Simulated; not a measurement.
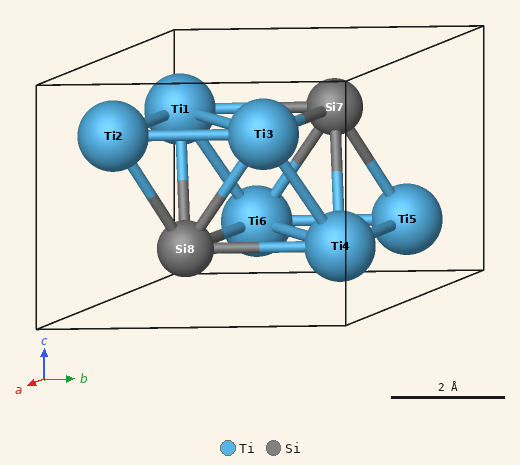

**Figure 1.** The starting structure (ball-and-stick view of the cell of the calculation, seen slightly off an axis; atoms are numbered from 1 in the order of the input). An atom can appear more than once, as a periodic image. Near neighbours in the periodic cell (some may lie outside the picture): Ti has 4 Si at 2.70 to 2.76 Å and 8 Ti at 2.68 to 2.84 Å; Si has 12 Ti at 2.70 to 2.76 Å.

## Ti$_{3}$Si: geometry relaxation (part 1 of 2)

The run: geometry relaxation of Ti$_{3}$Si (P6₃/mmc, 8 atoms in the cell). Method and program: DFT LDA, scalar-relativistic, plane waves, PAW, no spin polarisation.

The structure derives from a Materials Project entry. It belongs to a series of runs on one base structure; here: cell and atoms relaxed tightly for response. Figures and captions count atoms from 1; the log counts them from 0 in places.

## Input file
```yaml
crystal:
  lattice:
    - [5.5201186572, 0.0, 0.0]
    - [-2.7600593286, 4.780562989, 0.0]
    - [0.0, 0.0, 4.4384115296]
  atoms:
    - { symbol: Ti, position: [0.343210732, 0.171605366, 0.75] }
    - { symbol: Ti, position: [0.828394634, 0.171605366, 0.75] }
    - { symbol: Ti, position: [0.828394634, 0.656789268, 0.75] }
    - { symbol: Ti, position: [0.656789268, 0.828394634, 0.25] }
    - { symbol: Ti, position: [0.171605366, 0.828394634, 0.25] }
    - { symbol: Ti, position: [0.171605366, 0.343210732, 0.25] }
    - { symbol: Si, position: [0.3333333333, 0.6666666667, 0.75] }
    - { symbol: Si, position: [0.6666666667, 0.3333333333, 0.25] }
basis:
  ecutwfc: 420
kpoints:
  mp_grid: { grid: [6, 6, 8] }
hamiltonian:
  xc: lda
scf:
  occupations: { method: fermi_dirac, width: 0.15 }
output:
  forces: true
  stress: true
  eigenvalues: true
relax:
  adjacent_minimum: "off"
  f_tol: 0.001
  max_steps: 60
  cell: { stress_tol: 0.01 }
```

Run as:
```bash
dft run input.yaml --threads 2 --pin off --max-ram 6144MiB --backend cpu --events-out ev --progress --plain --runs-dir out
```

## What the program printed
```
band count auto-derived: 49 (N_el = 80.0; filled up to band 40; 48 by the electrons, moments and atoms)
Engine: dft, x86_64-unknown-linux-gnu
Pseudopotentials: kind: paw
Pseudopotential: Ti, paw, valence charge 12, recommended cutoff 420 eV (normal), Ti.paw
Pseudopotential: Si, paw, valence charge 4, recommended cutoff 420 eV (normal), Si.paw
Functional definition: SPW92
  exchange = slater_x
  correlation = pw_c
Crystal: 8 atoms, lattice volume = 117.126 Å³
Basis set: ecut = 420 eV, 2277 PW (Γ)
Bands: 49, of which v1, the nominal top of the filled ones, is band 40 counted from 1 (39 counted from 0)
Symmetry: 24 space group operations
Space group: P63/mmc (ITA 194), of the structure as read, at distance tolerance 4.9e-5 Å
k-points: 35 of 288
Non-local potential: Ti, projectors of the file, l = 0: 3, l = 1: 2, l = 2: 3, l = 3: 1
Non-local potential: Si, projectors of the file, l = 0: 2, l = 1: 2, l = 2: 2
PAW form: soft (Blöchl's): semilocal exchange-correlation on the pseudo side does not see the compensation charge
PAW frozen core: Ti, regenerated for the run's functional, and the local potential with it (the file was generated under x = pbe(κ = 0.804, μ = 0.2195149727645171), c = pbe(β = 0.06672455060314922))
PAW frozen core: Si, regenerated for the run's functional, and the local potential with it (the file was generated under x = pbe(κ = 0.804, μ = 0.2195149727645171), c = pbe(β = 0.06672455060314922))
PAW one-centre angular grid: Ti, 590 points (default); XC on 64 Gauss nodes
PAW one-centre angular grid: Si, 110 points (default); XC on 64 Gauss nodes
Initial density: superposition of atomic densities (neutral atoms: chi_scale 0, normalization atom), corrected by the library's trained network
Initial wavefunctions: pseudopotential atomic-orbital guess
Functional: x = slater, c = lda
SCF iter   1: F=—  HF=-15923.625787 eV  |F-HF|=—  |Δ(HF+E_count)|=         —  Δρ=6.23e-3  dr2=2.58e-2  ethr=1.77e-3  ⟨swp⟩=6.3  Hψ=6751  notcnv=0
preconditioner: auto → Kerker (q_TF=auto, 2.560 Å⁻¹)  [metal: Δε(μ)=0.006 eV  Ē_g=3.916 eV  σ=0.150 eV  W_gap=0.01  n_scr=26 (ndim 8)  ℏωp=19.4 eV  f_vac=0.000  D(μ)=7.10/eV (n_scr^D=70)]
SCF iter   2: F=—  HF=-15923.619217 eV  |F-HF|=—  |Δ(HF+E_count)|=   6.57e-3  Δρ=3.35e-3  dr2=8.91e-3  ethr=3.23e-5  ⟨swp⟩=2.3  Hψ=2415  notcnv=0
SCF iter   3: F=—  HF=-15923.617095 eV  |F-HF|=—  |Δ(HF+E_count)|=   2.12e-3  Δρ=5.86e-4  dr2=6.00e-4  ethr=1.11e-5  ⟨swp⟩=2.2  Hψ=2275  notcnv=0
SCF iter   4: F=—  HF=-15923.616943 eV  |F-HF|=—  |Δ(HF+E_count)|=   1.52e-4  Δρ=1.46e-4  dr2=2.38e-5  ethr=7.50e-7  ⟨swp⟩=2.0  Hψ=2276  notcnv=0
SCF iter   5: F=—  HF=-15923.616932 eV  |F-HF|=—  |Δ(HF+E_count)|=   1.17e-5  Δρ=4.13e-5  dr2=1.81e-6  ethr=2.97e-8  ⟨swp⟩=2.1  Hψ=3077  notcnv=0
SCF iter   6: F=—  HF=-15923.616931 eV  |F-HF|=—  |Δ(HF+E_count)|=   2.42e-7  Δρ=1.24e-5  dr2=1.79e-7  ethr=2.26e-9  ⟨swp⟩=3.0  Hψ=3627  notcnv=0
SCF iter   7: F=-15923.616931 eV  HF=-15923.616931 eV  |F-HF|=4.47e-9  |Δ(HF+E_count)|=   3.26e-8  Δρ=2.69e-6  dr2=7.56e-9  ethr=1.25e-10  ⟨swp⟩=6.2  Hψ=5950  notcnv=0
SCF 1 converged in 7 iterations: F = -15923.616931 eV  dr2 = 7.56e-9
  greatest PAW one-centre occupation: 0.999 electrons in one spin orbital (limit 2), on the Ti atom at site 5 (counted from 0), in its partial waves of l = 0
relax step   1: F+E_penalty+E_count = -15923.61693124 eV  Δ(F+E_penalty+E_count) = +0.000e0 eV  max|allowed force component| = 3.096e-2 eV/Å  Δτ_max = 0.0000 Å  P = +0.272 GPa  Ω = 117.126 Å³  (7 SCF iters, dr2 threshold 1.00e-7 eV, accepted)
Crystal: 8 atoms, lattice volume = 117.354 Å³
Basis set: ecut = 420 eV, 2301 PW (Γ)
Initial density: handed on by an earlier stage of this run
Initial wavefunctions: those handed on with the density
iter 1 solved again at ethr=7.62e-7 eV; its pass at ethr=3.10e-3 eV (dr2=6.09e-4 eV) is discarded
SCF iter   1: F=—  HF=-15923.618019 eV  |F-HF|=—  |Δ(HF+E_count)|=         —  Δρ=5.52e-4  dr2=6.45e-4  ethr=7.62e-7  ⟨swp⟩=2.5  Hψ=7744  notcnv=0
preconditioner: auto → Kerker (q_TF=auto, 2.560 Å⁻¹)  [metal: Δε(μ)=0.007 eV  Ē_g=3.898 eV  σ=0.150 eV  W_gap=0.01  n_scr=26 (ndim 8)  ℏωp=19.4 eV  f_vac=0.000  D(μ)=7.27/eV (n_scr^D=70)]
SCF iter   2: F=—  HF=-15923.617905 eV  |F-HF|=—  |Δ(HF+E_count)|=   1.14e-4  Δρ=3.23e-4  dr2=2.49e-4  ethr=7.62e-7  ⟨swp⟩=1.3  Hψ=1734  notcnv=0
SCF iter   3: F=—  HF=-15923.617832 eV  |F-HF|=—  |Δ(HF+E_count)|=   7.29e-5  Δρ=4.87e-5  dr2=5.25e-6  ethr=3.11e-7  ⟨swp⟩=2.0  Hψ=2278  notcnv=0
iter 4 did not close the SCF: its close was put off for the readings that it lacked (scf_convergence_deferred on its scf_iter line)
SCF iter   4: F=-15923.617830 eV  HF=-15923.617831 eV  |F-HF|=1.29e-7  |Δ(HF+E_count)|=   1.48e-6  Δρ=1.67e-5  dr2=2.71e-7  ethr=6.56e-9  ⟨swp⟩=2.0  Hψ=2325  notcnv=0
iter 5 did not close the SCF: its close was put off for the readings that it lacked (scf_convergence_deferred on its scf_iter line)
SCF iter   5: F=-15923.617830 eV  HF=-15923.617830 eV  |F-HF|=1.26e-8  |Δ(HF+E_count)|=   4.59e-8  Δρ=4.17e-6  dr2=1.93e-8  ethr=3.39e-10  ⟨swp⟩=2.8  Hψ=3444  notcnv=0
SCF iter   6: F=-15923.617830 eV  HF=-15923.617830 eV  |F-HF|=4.77e-10  |Δ(HF+E_count)|=   5.96e-9  Δρ=8.23e-7  dr2=9.19e-10  ethr=2.41e-11  ⟨swp⟩=1.1  Hψ=5668  notcnv=0
SCF 2 converged in 6 iterations: F = -15923.617830 eV  dr2 = 9.19e-10
relax step   2: F+E_penalty+E_count = -15923.61783049 eV  Δ(F+E_penalty+E_count) = -8.992e-4 eV  max|allowed force component| = 1.033e-4 eV/Å  Δτ_max = 0.0023 Å  P = -0.048 GPa  Ω = 117.354 Å³  energy of the carried Pulay correction = -7.236e-5 eV  (6 SCF iters, dr2 threshold 8.00e-7 eV, accepted)
Crystal: 8 atoms, lattice volume = 117.301 Å³
iter 1 solved again at ethr=5.25e-9 eV; its pass at ethr=3.10e-3 eV (dr2=4.20e-6 eV) is discarded
SCF iter   1: F=—  HF=-15923.617859 eV  |F-HF|=—  |Δ(HF+E_count)|=         —  Δρ=5.28e-5  dr2=4.23e-6  ethr=5.25e-9  ⟨swp⟩=2.9  Hψ=7989  notcnv=0
preconditioner: auto → Kerker (q_TF=auto, 2.560 Å⁻¹)  [metal: Δε(μ)=0.007 eV  Ē_g=3.901 eV  σ=0.150 eV  W_gap=0.01  n_scr=26 (ndim 8)  ℏωp=19.4 eV  f_vac=0.000  D(μ)=7.27/eV (n_scr^D=70)]
SCF iter   2: F=—  HF=-15923.617858 eV  |F-HF|=—  |Δ(HF+E_count)|=   7.40e-7  Δρ=3.08e-5  dr2=1.70e-6  ethr=5.25e-9  ⟨swp⟩=1.1  Hψ=1718  notcnv=0
SCF iter   3: F=—  HF=-15923.617858 eV  |F-HF|=—  |Δ(HF+E_count)|=   5.03e-7  Δρ=3.84e-6  dr2=3.00e-8  ethr=2.12e-9  ⟨swp⟩=2.0  Hψ=2282  notcnv=0
iter 4 did not close the SCF: its close was put off for the readings that it lacked (scf_convergence_deferred on its scf_iter line)
SCF iter   4: F=-15923.617858 eV  HF=-15923.617858 eV  |F-HF|=6.06e-10  |Δ(HF+E_count)|=   7.24e-9  Δρ=1.15e-6  dr2=1.32e-9  ethr=3.75e-11  ⟨swp⟩=2.0  Hψ=2315  notcnv=0
iter 5 did not close the SCF: its close was put off for the readings that it lacked (scf_convergence_deferred on its scf_iter line)
SCF iter   5: F=-15923.617858 eV  HF=-15923.617858 eV  |F-HF|=8.00e-11  |Δ(HF+E_count)|=  1.60e-10  Δρ=3.20e-7  dr2=1.11e-10  ethr=1.65e-12  ⟨swp⟩=2.9  Hψ=3364  notcnv=0
SCF iter   6: F=-15923.617858 eV  HF=-15923.617858 eV  |F-HF|=1.82e-12  |Δ(HF+E_count)|=  3.82e-11  Δρ=8.46e-8  dr2=9.55e-12  ethr=1.00e-12  ⟨swp⟩=2.0  Hψ=3900  notcnv=0
SCF 3 converged in 6 iterations: F = -15923.617858 eV  dr2 = 9.55e-12
  greatest PAW one-centre occupation: 0.999 electrons in one spin orbital (limit 2), on the Ti atom at site 3 (counted from 0), in its partial waves of l = 0
relax step   3: F+E_penalty+E_count = -15923.61785775 eV  Δ(F+E_penalty+E_count) = -2.726e-5 eV  max|allowed force component| = 1.979e-3 eV/Å  Δτ_max = 0.0002 Å  P = +0.018 GPa  Ω = 117.301 Å³  energy of the carried Pulay correction = -5.547e-5 eV  (6 SCF iters, dr2 threshold 1.17e-8 eV, accepted)
Crystal: 8 atoms, lattice volume = 117.311 Å³
iter 1 solved again at ethr=9.88e-9 eV; its pass at ethr=3.10e-3 eV (dr2=7.91e-6 eV) is discarded
SCF iter   1: F=—  HF=-15923.617858 eV  |F-HF|=—  |Δ(HF+E_count)|=         —  Δρ=4.78e-5  dr2=7.80e-6  ethr=9.88e-9  ⟨swp⟩=1.9  Hψ=6363  notcnv=0
SCF iter   2: F=—  HF=-15923.617856 eV  |F-HF|=—  |Δ(HF+E_count)|=   2.60e-6  Δρ=2.95e-5  dr2=3.50e-6  ethr=9.75e-9  ⟨swp⟩=1.1  Hψ=1720  notcnv=0
SCF iter   3: F=—  HF=-15923.617855 eV  |F-HF|=—  |Δ(HF+E_count)|=   7.64e-7  Δρ=4.11e-6  dr2=1.38e-8  ethr=4.37e-9  ⟨swp⟩=2.0  Hψ=2243  notcnv=0
SCF iter   4: F=—  HF=-15923.617855 eV  |F-HF|=—  |Δ(HF+E_count)|=   2.32e-9  Δρ=1.10e-6  dr2=2.00e-9  ethr=1.73e-11  ⟨swp⟩=2.1  Hψ=2564  notcnv=0
iter 5 did not close the SCF: its close was put off for the readings that it lacked (scf_convergence_deferred on its scf_iter line)
SCF iter   5: F=-15923.617855 eV  HF=-15923.617855 eV  |F-HF|=6.00e-11  |Δ(HF+E_count)|=  5.73e-10  Δρ=2.19e-7  dr2=1.01e-10  ethr=2.50e-12  ⟨swp⟩=2.0  Hψ=2090  notcnv=0
SCF iter   6: F=-15923.617855 eV  HF=-15923.617855 eV  |F-HF|=7.28e-12  |Δ(HF+E_count)|=  2.36e-11  Δρ=5.20e-8  dr2=2.57e-12  ethr=1.00e-12  ⟨swp⟩=2.0  Hψ=4724  notcnv=0
SCF 4 converged in 6 iterations: F = -15923.617855 eV  dr2 = 2.57e-12
relax step   4: F+E_penalty+E_count = -15923.61785511 eV  Δ(F+E_penalty+E_count) = +2.640e-6 eV  max|allowed force component| = 1.876e-3 eV/Å  Δτ_max = 0.0003 Å  P = +0.005 GPa  Ω = 117.311 Å³  energy of the carried Pulay correction = -5.865e-5 eV  (6 SCF iters, dr2 threshold 8.48e-10 eV, accepted)
Crystal: 8 atoms, lattice volume = 117.315 Å³
iter 1 solved again at ethr=2.25e-9 eV; its pass at ethr=3.10e-3 eV (dr2=1.80e-6 eV) is discarded
SCF iter   1: F=—  HF=-15923.617855 eV  |F-HF|=—  |Δ(HF+E_count)|=         —  Δρ=2.45e-5  dr2=1.88e-6  ethr=2.25e-9  ⟨swp⟩=3.1  Hψ=7909  notcnv=0
SCF iter   2: F=—  HF=-15923.617855 eV  |F-HF|=—  |Δ(HF+E_count)|=   2.98e-7  Δρ=1.45e-5  dr2=7.72e-7  ethr=2.25e-9  ⟨swp⟩=1.3  Hψ=1725  notcnv=0
SCF iter   3: F=—  HF=-15923.617855 eV  |F-HF|=—  |Δ(HF+E_count)|=   2.13e-7  Δρ=1.78e-6  dr2=6.52e-9  ethr=9.65e-10  ⟨swp⟩=2.0  Hψ=2228  notcnv=0
SCF iter   4: F=—  HF=-15923.617855 eV  |F-HF|=—  |Δ(HF+E_count)|=   1.97e-9  Δρ=5.94e-7  dr2=4.69e-10  ethr=8.14e-12  ⟨swp⟩=2.0  Hψ=2430  notcnv=0
iter 5 did not close the SCF: its close was put off for the readings that it lacked (scf_convergence_deferred on its scf_iter line)
SCF iter   5: F=-15923.617855 eV  HF=-15923.617855 eV  |F-HF|=2.73e-11  |Δ(HF+E_count)|=  1.38e-10  Δρ=1.58e-7  dr2=3.05e-11  ethr=1.00e-12  ⟨swp⟩=2.8  Hψ=3048  notcnv=0
SCF iter   6: F=-15923.617855 eV  HF=-15923.617855 eV  |F-HF|=1.82e-12  |Δ(HF+E_count)|=  1.64e-11  Δρ=3.86e-8  dr2=1.41e-12  ethr=1.00e-12  ⟨swp⟩=2.2  Hψ=4999  notcnv=0
SCF 5 converged in 6 iterations: F = -15923.617855 eV  dr2 = 1.41e-12
relax step   5: F+E_penalty+E_count = -15923.61785496 eV  Δ(F+E_penalty+E_count) = +1.487e-7 eV  max|allowed force component| = 6.368e-6 eV/Å  Δτ_max = 0.0001 Å  P = +0.000 GPa  Ω = 117.315 Å³  energy of the carried Pulay correction = -5.983e-5 eV  (6 SCF iters, dr2 threshold 2.20e-10 eV, accepted)
Initial wavefunctions: pseudopotential atomic-orbital guess (no wavefunctions were taken with the density)
iter 1 solved again at ethr=4.41e-7 eV; its pass at ethr=3.10e-3 eV (dr2=3.52e-4 eV) is discarded
SCF iter   1: F=—  HF=-15923.617922 eV  |F-HF|=—  |Δ(HF+E_count)|=         —  Δρ=4.99e-5  dr2=6.43e-8  ethr=4.41e-7  ⟨swp⟩=3.5  Hψ=10777  notcnv=0
eigensolver tolerance schedule: the retry pair's looser diagonalisation over-reported the residual by 5483.37 of it (diagonalisation noise at 3.53 of the residual, at the tolerance the schedule requests for it); recorded, not acted on — ethr = c·dr2/N_el stays at c = 1.0e-1
SCF iter   2: F=—  HF=-15923.617921 eV  |F-HF|=—  |Δ(HF+E_count)|=   8.06e-7  Δρ=2.53e-5  dr2=1.69e-8  ethr=8.03e-11  ⟨swp⟩=2.9  Hψ=2777  notcnv=0
SCF iter   3: F=—  HF=-15923.617921 eV  |F-HF|=—  |Δ(HF+E_count)|=   4.59e-7  Δρ=6.47e-7  dr2=1.27e-10  ethr=2.12e-11  ⟨swp⟩=1.0  Hψ=1715  notcnv=0
SCF iter   4: F=—  HF=-15923.617921 eV  |F-HF|=—  |Δ(HF+E_count)|=  1.20e-10  Δρ=1.14e-7  dr2=6.82e-12  ethr=1.00e-12  ⟨swp⟩=2.2  Hψ=2013  notcnv=0
iter 5 did not close the SCF: its close was put off for the readings that it lacked (scf_convergence_deferred on its scf_iter line)
SCF iter   5: F=-15923.617921 eV  HF=-15923.617921 eV  |F-HF|=5.46e-12  |Δ(HF+E_count)|=  1.82e-12  Δρ=3.53e-8  dr2=1.27e-12  ethr=1.00e-12  ⟨swp⟩=1.0  Hψ=1715  notcnv=0
iter 6 did not close the SCF: its close was put off for the readings that it lacked (scf_convergence_deferred on its scf_iter line)
SCF iter   6: F=-15923.617921 eV  HF=-15923.617921 eV  |F-HF|=7.28e-12  |Δ(HF+E_count)|=  5.46e-12  Δρ=8.97e-9  dr2=7.72e-14  ethr=1.00e-12  ⟨swp⟩=1.0  Hψ=1715  notcnv=0
iter 7 did not close the SCF: its close was put off for the readings that it lacked (scf_convergence_deferred on its scf_iter line)
SCF iter   7: F=-15923.617921 eV  HF=-15923.617921 eV  |F-HF|=5.46e-12  |Δ(HF+E_count)|=  7.28e-12  Δρ=2.20e-9  dr2=6.00e-15  ethr=1.00e-12  ⟨swp⟩=1.0  Hψ=1715  notcnv=0
iter 8 did not close the SCF: its close was put off for the readings that it lacked (scf_convergence_deferred on its scf_iter line)
SCF iter   8: F=-15923.617921 eV  HF=-15923.617921 eV  |F-HF|=9.09e-12  |Δ(HF+E_count)|=  1.82e-12  Δρ=7.53e-10  dr2=8.04e-16  ethr=1.00e-12  ⟨swp⟩=1.0  Hψ=1715  notcnv=0
SCF iter   9: F=-15923.617921 eV  HF=-15923.617921 eV  |F-HF|=0.00e0  |Δ(HF+E_count)|=  3.64e-12  Δρ=1.09e-10  dr2=1.53e-17  ethr=1.00e-12  ⟨swp⟩=2.1  Hψ=3833  notcnv=0
SCF 6 converged in 9 iterations: F = -15923.617921 eV  dr2 = 1.53e-17
  greatest PAW one-centre occupation: 0.999 electrons in one spin orbital (limit 2), on the Ti atom at site 4 (counted from 0), in its partial waves of l = 0
relax step   6: F+E_penalty+E_count = -15923.61792135 eV  Δ(F+E_penalty+E_count) = -6.640e-5 eV  max|allowed force component| = 3.275e-6 eV/Å  Δτ_max = 0.0000 Å  P = +0.001 GPa  Ω = 117.315 Å³  stress off target by 3.19e-3 GPa  SCF on the basis re-selected at this cell (its energy is not comparable with the rows above)  (9 SCF iters)
```

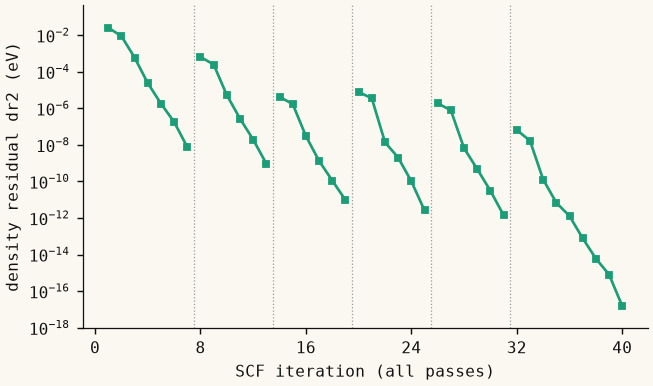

**Figure 2.** Convergence of the self-consistent field: density residual dr2 against the SCF iteration. The dotted lines part the SCF passes of the relaxation: geometry steps, rejected trials and re-solves on a re-selected basis. The 6 passes take 6 to 9 iterations each, 40 in all.

Timing: a run of the LDA cell relaxation behind this (8 atoms in its input) took 44 s of wall time on 2 threads of Arm Neoverse V1, with a peak memory of 0.49 GiB. The host was shared, so the time is rough. The program was a development build.
